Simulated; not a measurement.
# Calculations on CoPtO2

Part 1: Relaxation

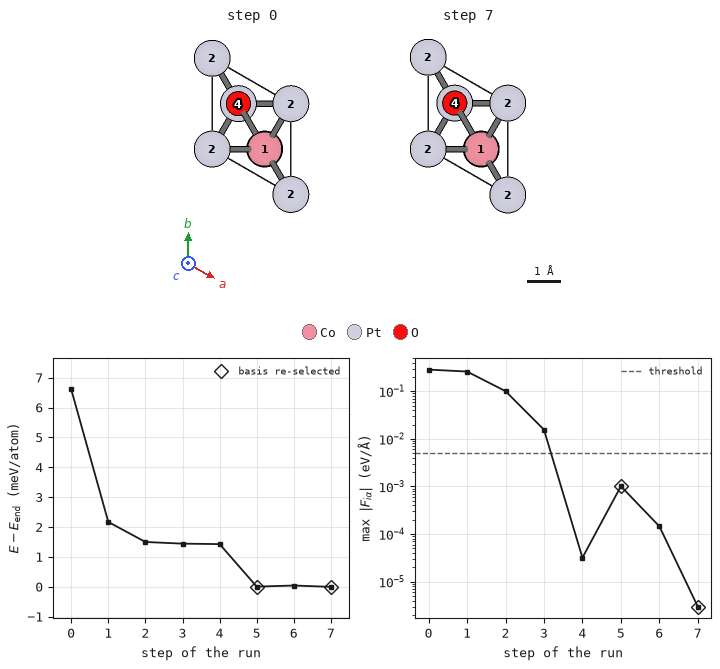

First and last geometry of a relaxation of a crystal of CoPtO$_{2}$ (set up in R-3m), with the history of the run. Style: ball-and-stick. Shown: the conventional cell (3 times the calculation's cell), along the c axis. Lengths and directions refer to the drawn axes.

Method: DFT PBE+U, scalar-relativistic, plane waves, PAW. Set-up: plane-wave cutoff 420 eV; k-point mesh 18 × 18 × 18; occupations gaussian; smearing width 0.1 eV; U Co 3.32 eV; no spin polarisation; cell and atoms relaxed; force threshold 0.005 eV/Å; at most 80 steps.

**Read the history and describe the run.**

It converged. The largest moves relative to the cell, 0.005 Å, are those of O atoms. Pt and Co stay in place. Cell: a = b 2.825 → 2.858 Å (+1.2 %), c 17.818 → 17.900 Å (+0.5 %). Volume +2.8 %. Some distances before and after: Co–O 1.897 → 1.918 Å, O–Pt 2.000 → 2.004 Å. The space group stays R-3m (No. 166). The energy falls by 6.6 meV per atom in 5 accepted moves (7 points after the start). The largest force component goes from 0.28 to under 0.0001 eV/Å. Pressure: 6.82 GPa at the start and 0.01 GPa at the end. At 2 points the geometry stayed and the basis and grid were re-selected for the new cell (energy shift of 1.4 meV per atom at most each time). Cost: 2.2 min on 2 threads of Intel(R) Xeon(R) 6975P-C (Granite Rapids) (shared host), peak memory 1.3 GiB.

```
step  E − E(0), meV/atom  largest force component, eV/Å  pressure, GPa  volume, Å³/atom                      note
   0                0.00                         0.2849           6.82           10.259                          
   1               -4.44                         0.2594           2.13           10.456                          
   2               -5.11                         0.1004           0.18           10.534                          
   3               -5.16                         0.0156          -0.07           10.542                          
   4               -5.18                         0.0000           0.00           10.539                          
   5               -6.60                         0.0010           0.22           10.539  same geometry, new basis
   6               -6.56                         0.0001           0.01           10.550                          
   7               -6.61                         0.0000           0.01           10.550  same geometry, new basis
```

Limits of the set-up: an element that often carries a moment was run without spin polarisation.

Part 2: Scan

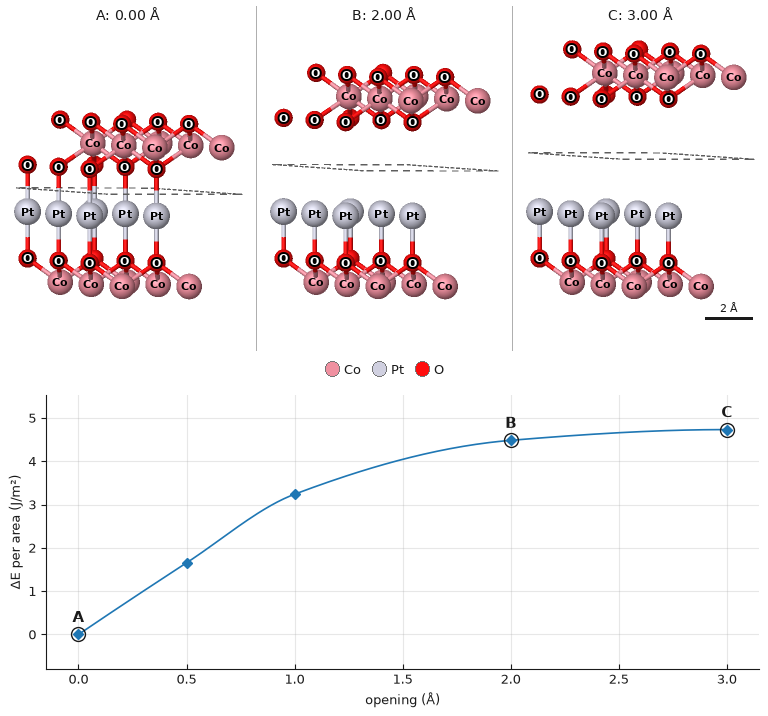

Crystalline CoPtO$_{2}$ (R-3m): the crystal is pulled apart rigidly along the normal of the (0 0 1) plane of the conventional cell, at a cut between a plane of Pt below and one of O above, 2.00 Å apart. One cut stands in each cell, which starts 17.9 Å high; nothing is relaxed, and the dashed outline marks the cut. The lettered frames are marked on the plot. Style: ball-and-stick. Shown: the layers on both sides of the cut, from the side, nearly along the cut plane.

Level of theory: DFT PBE+U, scalar-relativistic, plane waves, PAW. Settings: plane-wave cutoff 420 eV; k-point mesh 19 × 19 × 3; occupations gaussian; smearing width 0.15 eV; U Co 3.32 eV; no spin polarisation. Energies (free energies at the smearing named) are counted from the relaxed crystal.

What does the scan show?

Answer. At the widest opening, 3.00 Å, the energy has risen by 4.732 J/m², and it is still rising, so the work of separation is somewhat larger. The steepest rise lies between 0.00 Å and 0.50 Å, with a mean traction of about 33 GPa.

The computed points:

```csv
opening (Å),ΔE per area (J/m²)
0.00,0.000
0.50,1.654
1.00,3.239
2.00,4.484
3.00,4.732
```

Limits of the set-up: an element that often carries a moment was run without spin polarisation.

Part 3: Scan

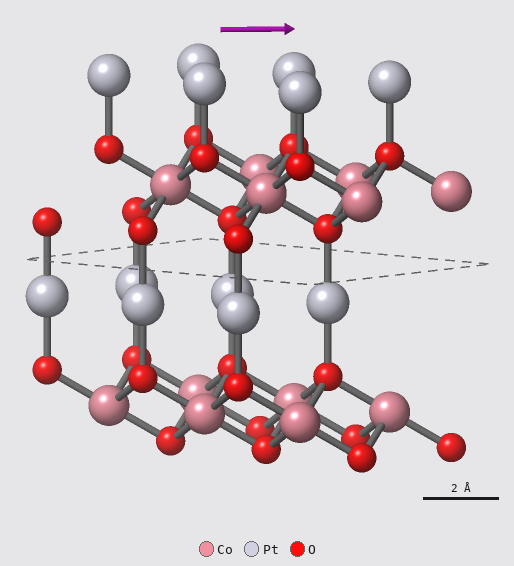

A scan of crystalline CoPtO$_{2}$ (R-3m): the crystal above a cut along the (0 0 1) plane of the conventional cell (between a plane of Pt below and one of O above, 2.00 Å apart) is slid rigidly by fractions of an in-plane lattice vector 4.95 Å long (a generalised stacking fault). One cut stands in each cell, which starts 17.9 Å high; nothing is relaxed, and the dashed outline marks the cut, the arrow on top the direction of slip. The picture shows the perfect crystal around the cut (dashed). The picture is a ball-and-stick view of the layers on both sides of the cut, seen from the side, nearly along the cut plane.

Computed with DFT PBE+U, scalar-relativistic, plane waves, PAW. Set-up: plane-wave cutoff 420 eV; k-point mesh 19 × 19 × 3; occupations gaussian; smearing width 0.15 eV; U Co 3.32 eV; no spin polarisation. Energies (free energies at the smearing named) are counted from the relaxed crystal.

Input file:
```yaml
crystal:
  lattice:
    - [-1.4288596924, -2.4748575841, 0.0]
    - [1.4288596924, -2.4748575841, 0.0]
    - [0.0, 0.0, 17.8998546749]
  atoms:
    - { symbol: Co, position: [1.0, 1.0, 0.5] }
    - { symbol: Co, position: [0.3333333333, 0.3333333333, 0.8333333333] }
    - { symbol: Co, position: [0.6666666667, 0.6666666667, 0.1666666667] }
    - { symbol: Pt, position: [1.0, 1.0, 0.0] }
    - { symbol: Pt, position: [0.3333333333, 0.3333333333, 0.3333333333] }
    - { symbol: Pt, position: [0.6666666667, 0.6666666667, 0.6666666667] }
    - { symbol: O, position: [1.0, 1.0, 0.8880260225] }
    - { symbol: O, position: [0.3333333333, 0.3333333333, 0.2213593559] }
    - { symbol: O, position: [0.6666666667, 0.6666666667, 0.5546926892] }
    - { symbol: O, position: [1.0, 1.0, 0.1119739775] }
    - { symbol: O, position: [0.3333333333, 0.3333333333, 0.4453073108] }
    - { symbol: O, position: [0.6666666667, 0.6666666667, 0.7786406441] }
basis:
  ecutwfc: 420
kpoints:
  mp_grid: { grid: [19, 19, 3] }
hamiltonian:
  xc: pbe
  hubbard: { sites: [{ species: Co, l: d, u_eff: 3.32 }] }
scf:
  occupations: { method: gaussian, width: 0.15 }
output:
  forces: true
  stress: true
  eigenvalues: true
  write_density: true
  write_potential: true
  elf: true
  volumetric_format: npy
```

Command:
```bash
dft run input.yaml --threads 2 --pin off --max-ram 5120MiB --backend cpu --events-out ev --progress --plain --runs-dir out
```

Q: Predict the energy profile (the slip: 0.000, 0.167, 0.333, 0.500, 1.000).

A:
```csv
slip (fraction of the lattice vector),γ (mJ/m²)
0.000,0
0.167,1668
0.333,3314
0.500,2975
1.000,0
```

Points that are alike by symmetry were computed once.

The curve starts and ends at zero, since a full lattice vector restores the crystal. Its highest computed point is 3314 mJ/m² at slip 0.333. The points are too sparse to place its extrema closely. Relaxation across the fault would lower the values.

As a plot (hollow markers are points alike by symmetry):

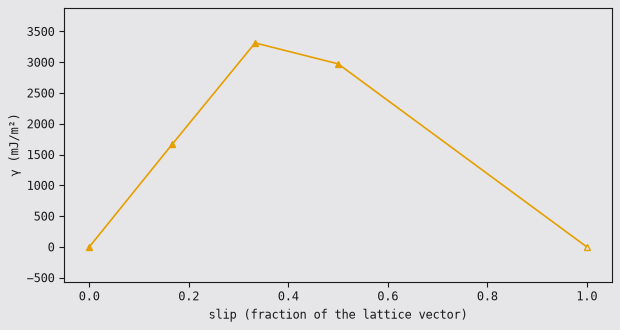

Limits of the set-up: an element that often carries a moment was run without spin polarisation.
